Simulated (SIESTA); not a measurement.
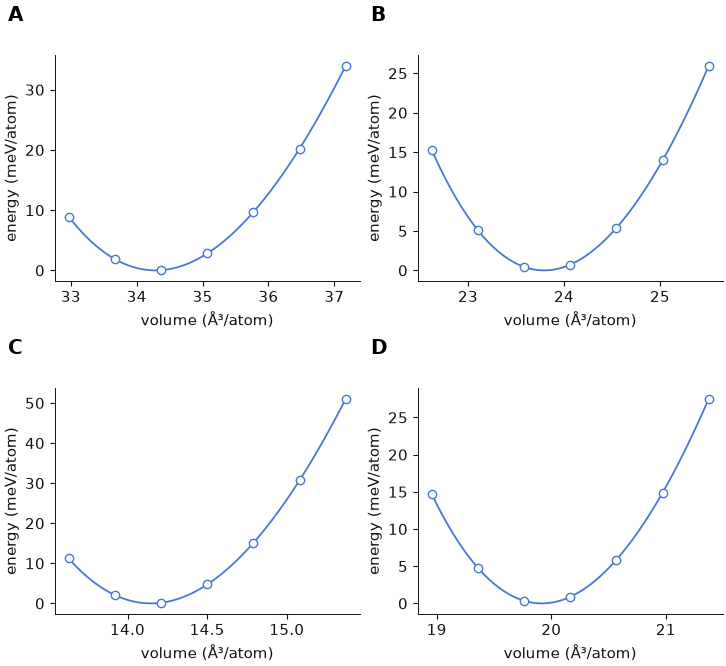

Each panel shows the energy against volume for one of these solids: Bi, R-3m (No. 166); Si, Fd-3m (No. 227); SnS₂, P6_3mc (No. 186); YN, Fm-3m (No. 225).

Method: DFT in numerical atomic orbitals with pseudopotentials, no spin polarisation; energies at scaled volumes of the given cell, shape and fractions fixed, counted from the fit's minimum, third-order Birch-Murnaghan fit (SIESTA 5.4.2). Level: LDA.

**Match the panels to the solids.**

A is Bi (energy from 0.03 meV/atom to 34.00 meV/atom, V0 34.28 Å³/atom, B0 52.3 GPa); B is SnS₂ (energy from 0.45 meV/atom to 25.96 meV/atom, V0 23.79 Å³/atom, B0 77 GPa); C is YN (energy from 0.11 meV/atom to 51.08 meV/atom, V0 14.15 Å³/atom, B0 179 GPa); D is Si (energy from 0.36 meV/atom to 27.51 meV/atom, V0 19.92 Å³/atom, B0 93.3 GPa).

For Bi, limits of the calculation: mulliken charges of long orbitals; spin-orbit coupling left out, heavy elements; the atomic fractions, and in a volume scan the shape, are frozen while scaling, which makes layered, chain and framework solids too stiff.

For Si, limits of the calculation: mulliken charges of long orbitals.

For SnS₂, limits of the calculation: mulliken charges of long orbitals; the atomic fractions, and in a volume scan the shape, are frozen while scaling, which makes layered, chain and framework solids too stiff.

For YN, limits of the calculation: mulliken charges of long orbitals.

Run times: 4 timed runs behind this (LDA equation of state; inputs of 2 to 6 atoms) needed 2.7 to 15 min of wall time each, on one thread of various AMD EPYC and Intel Xeon processors. The hosts were shared with other jobs, which can slow a run.
